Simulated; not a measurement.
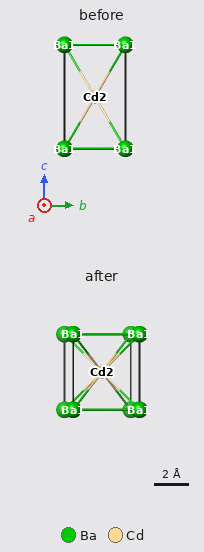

The structure of crystalline BaCd (a generated structure, set up in Cmmm) before (top) and after (bottom) a relaxation, at one scale.

Style: ball-and-stick. Shown: the cell of the calculation, along the a axis.

Case: Sr → Cd on all its sites, cell and atoms relaxed.

Theory: DFT PBE, scalar-relativistic, plane waves, PAW. (plane-wave cutoff 420 eV; k-point mesh 12 × 12 × 8; occupations gaussian; smearing width 0.1 eV; no spin polarisation; cell and atoms relaxed; force threshold 0.01 eV/Å; at most 60 steps)

> What changed between the two?

The run was cut off at its time limit before it had confirmed the relaxation, so the last structure need not be the relaxed one. The energy falls by 0.604 eV per cell of the calculation in 6 geometry steps. All forces vanish by symmetry, so only the cell relaxes. The pressure goes from −1.29 to 0.24 GPa. The atoms keep their places relative to the cell (all moves are under 0.005 Å). Cell: a = b 3.857 → 4.060 Å (+5.3 %), c 6.239 → 4.537 Å (−27.3 %), γ 108.5° → 93.9°. Volume −15.2 %. Among the contacts that change: Ba1–Cd2 4.419 → 3.734 Å, Ba1–Cd2 (another image) 3.848 → 3.582 Å, Ba1–Ba1 3.857 → 4.060 Å. Bond angles that change, for instance: Ba1–Cd2–Ba1 108.3° → 78.6°, Ba1–Cd2–Ba1 71.7° → 101.4°. The space group stays Cmmm (No. 65).

The PBE cell relaxation behind this (2 atoms in its input) was stopped at its time limit after 3.4 min of wall time on one thread (processor not recorded). The program was a development build.
